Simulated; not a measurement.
**Run report: Ta$_{3}$Si, geometry relaxation (part 1 of 3)**

- system: Ta$_{3}$Si (slab, 16 atoms in the cell)
- method: DFT PBEsol, scalar-relativistic, plane waves, PAW, no spin polarisation

The structure derives from a Materials Project entry. The input holds or restrains some coordinates. It belongs to a series of runs on one base structure; here: clean slab, lower half held. Figures and captions count atoms from 1; the log counts them from 0 in places.

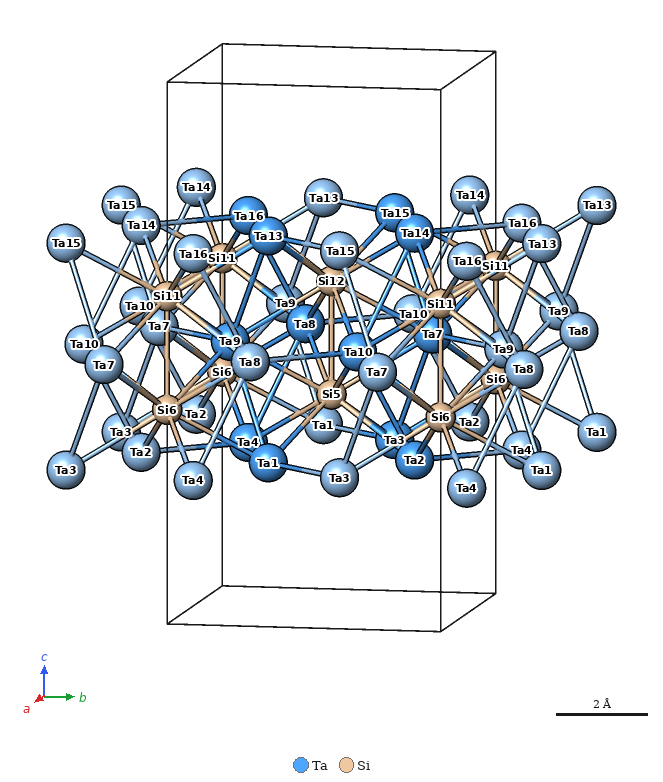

The input geometry (ball-and-stick view of the cell of the calculation, with the vacuum cut short, seen slightly off an axis; neighbours outside the cell are drawn fainter; atoms are numbered from 1 in the order of the input). An atom can appear more than once, as a periodic image. Near neighbours in the periodic cell (some may lie outside the picture): Ta has 2 Si at 2.62 Å and 2 Ta at 2.83 to 2.94 Å; Si has 1 Si at 2.52 Å and 8 Ta at 2.62 Å; Ta has 4 Si at 2.62 Å and 3 Ta at 2.83 to 2.94 Å.

Input file
```yaml
crystal:
  lattice:
    - [6.1367534383, 0.0, 0.0]
    - [0.0, 6.1367534383, 0.0]
    - [0.0, 0.0, 22.0397987241]
  atoms:
    - { symbol: Ta, position: [0.8369338061, 0.3369338061, 0.385665954] }
    - { symbol: Ta, position: [0.6630661939, 0.8369338061, 0.385665954] }
    - { symbol: Ta, position: [0.1630661939, 0.6630661939, 0.385665954] }
    - { symbol: Ta, position: [0.3369338061, 0.1630661939, 0.385665954] }
    - { symbol: Si, position: [0.5, 0.5, 0.442832977] }
    - { symbol: Si, position: [0.0, 0.0, 0.442832977] }
    - { symbol: Ta, position: [0.3369338061, 0.8369338061, 0.5] }
    - { symbol: Ta, position: [0.1630661939, 0.3369338061, 0.5] }
    - { symbol: Ta, position: [0.6630661939, 0.1630661939, 0.5] }
    - { symbol: Ta, position: [0.8369338061, 0.6630661939, 0.5] }
    - { symbol: Si, position: [0.0, 0.0, 0.557167023] }
    - { symbol: Si, position: [0.5, 0.5, 0.557167023] }
    - { symbol: Ta, position: [0.8369338061, 0.3369338061, 0.614334046] }
    - { symbol: Ta, position: [0.6630661939, 0.8369338061, 0.614334046] }
    - { symbol: Ta, position: [0.1630661939, 0.6630661939, 0.614334046] }
    - { symbol: Ta, position: [0.3369338061, 0.1630661939, 0.614334046] }
basis:
  ecutwfc: 420
kpoints:
  mp_grid: { grid: [5, 5, 1] }
hamiltonian:
  xc: pbesol
scf:
  occupations: { method: gaussian, width: 0.1 }
output:
  forces: true
  eigenvalues: true
  write_density: true
  write_potential: true
  elf: true
  volumetric_format: npy
relax:
  adjacent_minimum: "off"
  f_tol: 0.03
  max_steps: 70
  constraints: [{ sites: [0, 1, 2, 3, 4, 5] }]
efield:
  axis: 3
  dipole_correction: true
  ramp_width: 0.04
```

Hardware: 2 threads of Intel Xeon @ 2.90GHz (Ice Lake), 192 GiB of memory available, shared host.

Launch command:
```bash
dft run input.yaml --threads 2 --pin off --max-ram 5120MiB --backend cpu --events-out ev --progress --plain --runs-dir out
```

Output
```
Engine: dft, x86_64-unknown-linux-gnu
Pseudopotentials: kind: paw
Pseudopotential: Ta, paw, valence charge 13, recommended cutoff 420 eV (normal), Ta.paw
Pseudopotential: Si, paw, valence charge 4, recommended cutoff 420 eV (normal), Si.paw
Functional definition: PBEsol
  exchange = pbesol_x
  correlation = pbesol_c
Crystal: 16 atoms, lattice volume = 830.013 Å³
Basis set: ecut = 420 eV, 16229 PW (Γ), exchange–correlation on 90×90×300 points (8 copies of the dense FFT grid, shifted against one another)
Bands: 104, of which v1, the nominal top of the filled ones, is band 86 counted from 1 (85 counted from 0)
Symmetry: 8 space group operations
k-points: 6 of 25
Non-local potential: Ta, projectors of the file, l = 0: 3, l = 1: 2, l = 2: 2, l = 3: 1
Non-local potential: Si, projectors of the file, l = 0: 2, l = 1: 2, l = 2: 2
PAW form: soft (Blöchl's): semilocal exchange-correlation on the pseudo side does not see the compensation charge
PAW frozen core: Ta, regenerated for the run's functional, and the local potential with it (the file was generated under x = pbe(κ = 0.804, μ = 0.2195149727645171), c = pbe(β = 0.06672455060314922))
PAW frozen core: Si, regenerated for the run's functional, and the local potential with it (the file was generated under x = pbe(κ = 0.804, μ = 0.2195149727645171), c = pbe(β = 0.06672455060314922))
PAW one-centre angular grid: Ta, 590 points (default); XC on 64 Gauss nodes
PAW one-centre angular grid: Si, 110 points (default); XC on 64 Gauss nodes
Initial density: superposition of atomic densities (neutral atoms: chi_scale 0, normalization atom), corrected by the library's trained network
Initial wavefunctions: pseudopotential atomic-orbital guess
Functional: x = pbesol(κ = 0.804, μ = 0.12345679012345678), c = pbesol(β = 0.046)
SCF iter   1: F=—  HF=-120156.712379 eV  |F-HF|=—  |Δ(HF+E_count)|=         —  Δρ=3.34e-3  dr2=1.44e-1  ethr=1.77e-3  p=0.000 e·Å  D=1.30e-13 V/Å  ΔV_dip=-0.00 eV  dr2_dipole=5.44e-7  V_vac-E_F(+/−)=4.45/4.45 eV  ⟨swp⟩=9.5  Hψ=3226  notcnv=0
efield: sawtooth ramp at fractional position 0.9800 (placed from the atoms, in the widest stretch of the axis that holds none; the zero of the levels goes with the place), width 0.0400; the density the first Hamiltonian is built on has a dipole p = 0.000 e·Å; the dipole correction subtracts the counter field D = 1.30e-13 V/Å, which shifts the + side's vacuum level by -0.00 eV against the − side's; the planar-averaged density in the ramp window peaks in size at 8.4e-6 e/Å³
preconditioner: auto → LDOS  [metal: Δε(μ)=0.038 eV  Ē_g=4.253 eV  σ=0.100 eV  W_gap=0.20  n_scr=122 (ndim 8)  ℏωp=11.2 eV  f_vac=0.570  D(μ)=11.24/eV (n_scr^D=66)  β→1.0]
SCF iter   2: F=—  HF=-120156.708609 eV  |F-HF|=—  |Δ(HF+E_count)|=   3.77e-3  Δρ=1.19e-3  dr2=1.98e-2  ethr=8.38e-5  p=0.000 e·Å  D=1.41e-5 V/Å  ΔV_dip=-0.00 eV  dr2_dipole=1.59e-6  V_vac-E_F(+/−)=4.61/4.61 eV  ⟨swp⟩=2.2  Hψ=982  notcnv=0  defer=11
SCF iter   3: F=—  HF=-120156.706016 eV  |F-HF|=—  |Δ(HF+E_count)|=   2.59e-3  Δρ=4.73e-4  dr2=5.30e-3  ethr=1.15e-5  p=0.000 e·Å  D=3.13e-6 V/Å  ΔV_dip=-0.00 eV  dr2_dipole=3.37e-10  V_vac-E_F(+/−)=4.61/4.61 eV  ⟨swp⟩=2.8  Hψ=1320  notcnv=0  defer=11
SCF iter   4: F=—  HF=-120156.704827 eV  |F-HF|=—  |Δ(HF+E_count)|=   1.19e-3  Δρ=1.30e-4  dr2=5.74e-4  ethr=3.08e-6  p=0.000 e·Å  D=2.35e-7 V/Å  ΔV_dip=-0.00 eV  dr2_dipole=1.13e-8  V_vac-E_F(+/−)=4.63/4.63 eV  ⟨swp⟩=2.3  Hψ=889  notcnv=0  defer=11
SCF iter   5: F=—  HF=-120156.704793 eV  |F-HF|=—  |Δ(HF+E_count)|=   3.38e-5  Δρ=3.41e-5  dr2=3.21e-5  ethr=3.34e-7  p=0.000 e·Å  D=1.56e-7 V/Å  ΔV_dip=-0.00 eV  dr2_dipole=3.04e-10  V_vac-E_F(+/−)=4.64/4.64 eV  ⟨swp⟩=2.5  Hψ=977  notcnv=0  defer=13
SCF iter   6: F=-120156.704792 eV  HF=-120156.704795 eV  |F-HF|=2.81e-6  |Δ(HF+E_count)|=   1.46e-6  Δρ=1.21e-5  dr2=5.43e-6  ethr=1.31e-8  p=0.000 e·Å  D=1.33e-7 V/Å  ΔV_dip=-0.00 eV  dr2_dipole=2.40e-11  V_vac-E_F(+/−)=4.64/4.64 eV  ⟨swp⟩=23.5  Hψ=7327  notcnv=0
SCF 1 converged in 6 iterations: F = -120156.704792 eV  dr2 = 5.43e-6
  Residual-converged pass: ⟨swp⟩=1.0  Hψ=648  notcnv=0  max |occ|·‖R‖ = 7.0e-9 eV (tolerance 1.0e-8 eV)  dr2=5.43e-6  dr2_onsite=1.87e-8  max |Δocc| = 3.2e-11
  greatest PAW one-centre occupation: 1.000 electrons in one spin orbital (limit 2), on the Ta atom at site 9 (counted from 0), in its partial waves of l = 0
relax step   1: F+E_penalty+E_count = -120156.70479179 eV  Δ(F+E_penalty+E_count) = +0.000e0 eV  max|allowed force component| = 9.317e-1 eV/Å  Δτ_max = 0.0000 Å  (6 SCF iters, dr2 threshold 2.25e-5 eV, accepted)
Initial density: handed on by an earlier stage of this run
Initial wavefunctions: those handed on with the density
iter 1 solved again at ethr=7.41e-4 eV; its pass at ethr=3.10e-3 eV (dr2=1.27e0 eV) is discarded
SCF iter   1: F=—  HF=-120157.109404 eV  |F-HF|=—  |Δ(HF+E_count)|=         —  Δρ=7.63e-3  dr2=1.25e0  ethr=7.41e-4  p=-0.000 e·Å  D=-1.69e-6 V/Å  ΔV_dip=0.00 eV  dr2_dipole=9.71e-3  V_vac-E_F(+/−)=4.69/4.69 eV  ⟨swp⟩=2.0  Hψ=2365  notcnv=0  defer=40
efield: sawtooth ramp at fractional position 0.9800 (handed on by an earlier solve), width 0.0400; the density the first Hamiltonian is built on has a dipole p = -0.000 e·Å; the dipole correction subtracts the counter field D = -1.69e-6 V/Å, which shifts the + side's vacuum level by +0.00 eV against the − side's; the planar-averaged density in the ramp window peaks in size at 3.1e-6 e/Å³
preconditioner: auto → LDOS  [metal: Δε(μ)=0.001 eV  Ē_g=4.410 eV  σ=0.100 eV  W_gap=0.01  n_scr=122 (ndim 8)  ℏωp=11.2 eV  f_vac=0.579  D(μ)=14.15/eV (n_scr^D=84)  β→1.0]
SCF iter   2: F=—  HF=-120157.044587 eV  |F-HF|=—  |Δ(HF+E_count)|=   6.48e-2  Δρ=3.94e-3  dr2=6.11e-1  ethr=7.26e-4  p=0.057 e·Å  D=1.25e-2 V/Å  ΔV_dip=-0.27 eV  dr2_dipole=1.72e-3  V_vac-E_F(+/−)=4.39/4.67 eV  ⟨swp⟩=3.3  Hψ=1106  notcnv=0  defer=40
SCF iter   3: F=—  HF=-120156.963438 eV  |F-HF|=—  |Δ(HF+E_count)|=   8.11e-2  Δρ=8.03e-4  dr2=1.29e-2  ethr=3.55e-4  p=0.029 e·Å  D=6.38e-3 V/Å  ΔV_dip=-0.14 eV  dr2_dipole=2.22e-5  V_vac-E_F(+/−)=4.54/4.68 eV  ⟨swp⟩=2.3  Hψ=1010  notcnv=0  defer=42
SCF iter   4: F=—  HF=-120156.962396 eV  |F-HF|=—  |Δ(HF+E_count)|=   1.04e-3  Δρ=2.32e-4  dr2=9.26e-4  ethr=7.52e-6  p=0.029 e·Å  D=6.23e-3 V/Å  ΔV_dip=-0.14 eV  dr2_dipole=1.82e-4  V_vac-E_F(+/−)=4.55/4.69 eV  ⟨swp⟩=3.0  Hψ=1248  notcnv=0  defer=38
SCF iter   5: F=—  HF=-120156.962650 eV  |F-HF|=—  |Δ(HF+E_count)|=   2.54e-4  Δρ=7.42e-5  dr2=1.13e-4  ethr=5.38e-7  p=0.026 e·Å  D=5.74e-3 V/Å  ΔV_dip=-0.13 eV  dr2_dipole=4.43e-6  V_vac-E_F(+/−)=4.56/4.68 eV  ⟨swp⟩=2.2  Hψ=964  notcnv=0  defer=38
SCF iter   6: F=-120156.962698 eV  HF=-120156.962704 eV  |F-HF|=6.43e-6  |Δ(HF+E_count)|=   5.41e-5  Δρ=2.82e-5  dr2=1.50e-5  ethr=3.15e-8  p=0.025 e·Å  D=5.55e-3 V/Å  ΔV_dip=-0.12 eV  dr2_dipole=3.05e-7  V_vac-E_F(+/−)=4.56/4.69 eV  ⟨swp⟩=26.2  Hψ=7543  notcnv=0
SCF 2 converged in 6 iterations: F = -120156.962698 eV  dr2 = 1.50e-5
relax step   2: F+E_penalty+E_count = -120156.96269780 eV  Δ(F+E_penalty+E_count) = -2.579e-1 eV  max|allowed force component| = 6.450e-1 eV/Å  Δτ_max = 0.1949 Å  (6 SCF iters, dr2 threshold 5.43e-5 eV, accepted)
SCF iter   1: F=—  HF=-120157.063306 eV  |F-HF|=—  |Δ(HF+E_count)|=         —  Δρ=2.23e-3  dr2=3.51e-1  ethr=4.17e-4  p=0.025 e·Å  D=5.55e-3 V/Å  ΔV_dip=-0.12 eV  dr2_dipole=7.56e-2  V_vac-E_F(+/−)=4.55/4.67 eV  ⟨swp⟩=4.0  Hψ=1132  notcnv=0  defer=40
efield: sawtooth ramp at fractional position 0.9800 (handed on by an earlier solve), width 0.0400; the density the first Hamiltonian is built on has a dipole p = 0.025 e·Å; the dipole correction subtracts the counter field D = 5.55e-3 V/Å, which shifts the + side's vacuum level by -0.12 eV against the − side's; the planar-averaged density in the ramp window peaks in size at 3.8e-6 e/Å³
preconditioner: auto → LDOS  [metal: Δε(μ)=0.023 eV  Ē_g=4.362 eV  σ=0.100 eV  W_gap=0.13  n_scr=122 (ndim 8)  ℏωp=11.2 eV  f_vac=0.577  D(μ)=12.47/eV (n_scr^D=66)  β→1.0]
SCF iter   2: F=—  HF=-120157.052439 eV  |F-HF|=—  |Δ(HF+E_count)|=   1.09e-2  Δρ=1.24e-3  dr2=5.72e-2  ethr=2.04e-4  p=0.014 e·Å  D=2.98e-3 V/Å  ΔV_dip=-0.07 eV  dr2_dipole=6.07e-4  V_vac-E_F(+/−)=4.60/4.66 eV  ⟨swp⟩=2.0  Hψ=928  notcnv=0  defer=40
SCF iter   3: F=—  HF=-120157.044094 eV  |F-HF|=—  |Δ(HF+E_count)|=   8.35e-3  Δρ=3.98e-4  dr2=5.88e-3  ethr=3.33e-5  p=0.021 e·Å  D=4.50e-3 V/Å  ΔV_dip=-0.10 eV  dr2_dipole=1.18e-8  V_vac-E_F(+/−)=4.57/4.67 eV  ⟨swp⟩=3.0  Hψ=1081  notcnv=0  defer=40
SCF iter   4: F=—  HF=-120157.042668 eV  |F-HF|=—  |Δ(HF+E_count)|=   1.43e-3  Δρ=8.00e-5  dr2=1.29e-4  ethr=3.42e-6  p=0.018 e·Å  D=3.88e-3 V/Å  ΔV_dip=-0.09 eV  dr2_dipole=2.43e-8  V_vac-E_F(+/−)=4.58/4.66 eV  ⟨swp⟩=3.2  Hψ=990  notcnv=0  defer=40
SCF iter   5: F=-120157.042663 eV  HF=-120157.042668 eV  |F-HF|=5.35e-6  |Δ(HF+E_count)|=   2.21e-7  Δρ=2.09e-5  dr2=8.76e-6  ethr=1.51e-8  p=0.017 e·Å  D=3.64e-3 V/Å  ΔV_dip=-0.08 eV  dr2_dipole=1.38e-7  V_vac-E_F(+/−)=4.58/4.66 eV  ⟨swp⟩=23.7  Hψ=7600  notcnv=0
SCF 3 converged in 5 iterations: F = -120157.042663 eV  dr2 = 8.76e-6
relax step   3: F+E_penalty+E_count = -120157.04266308 eV  Δ(F+E_penalty+E_count) = -7.997e-2 eV  max|allowed force component| = 1.358e-1 eV/Å  Δτ_max = 0.0378 Å  (5 SCF iters, dr2 threshold 2.60e-5 eV, accepted)
```
